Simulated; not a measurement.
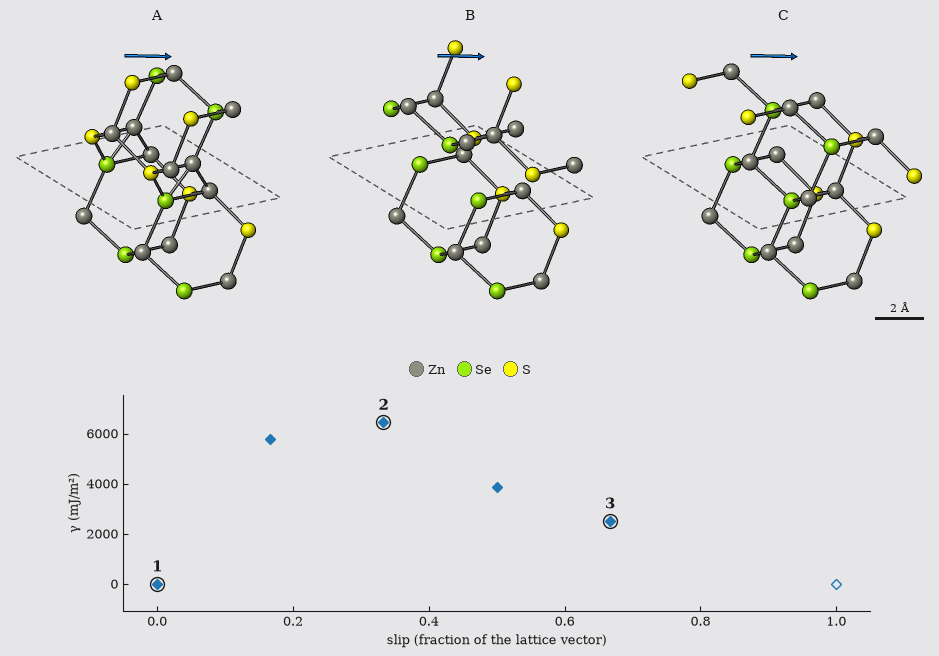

A crystal of Zn2SeS (R3m): the crystal above a cut along the (0 1 −1) plane of the conventional cell (between a plane of Se below and one of Zn above, 1.26 Å apart) is slid rigidly by fractions of an in-plane lattice vector 8.69 Å long (a generalised stacking fault). One cut stands in each cell, which starts 9.9 Å high; nothing is relaxed, and the dashed outline marks the cut, the arrow on top the direction of slip. The frames are shuffled; the numbered points of the plot belong to them. Hollow markers are points alike by symmetry, not computed again. The picture is a ball-and-stick view of the layers on both sides of the cut, seen obliquely from above.

These are results of DFT PBEsol, scalar-relativistic, plane waves, PAW, not measurements. Settings: plane-wave cutoff 420 eV; k-point mesh 7 × 4 × 3; occupations gaussian; smearing width 0.05 eV; no spin polarisation. Energies (free energies at the smearing named) are counted from the relaxed crystal.

Question: Which frame belongs to which numbered point?

Answer: Point 1 is frame C (the slip 0.00, 0 mJ/m²); 2 is frame A (the slip 0.333, 6451 mJ/m²); 3 is frame B (the slip 0.667, 2512 mJ/m²). The curve starts and ends at zero, since a full lattice vector restores the crystal. Its highest computed point is 6451 mJ/m² at slip 0.333. The points are too sparse to place its extrema closely. Relaxation across the fault would lower the values. The band gap on the mesh, 1.43 eV in the reference, closes at 0.667.

Time and hardware: 5 of the runs behind this (PBEsol single point; inputs of 12 atoms) took 36 to 42 s of wall time each (median 39 s), on 2 threads of AMD EPYC 7B13 (Zen 3). Launch command: `dft run input.yaml --threads 2 --pin off --max-ram 5120MiB --backend cpu --events-out ev --progress --plain --runs-dir out`. The hosts were shared with other jobs. The program was a development build.
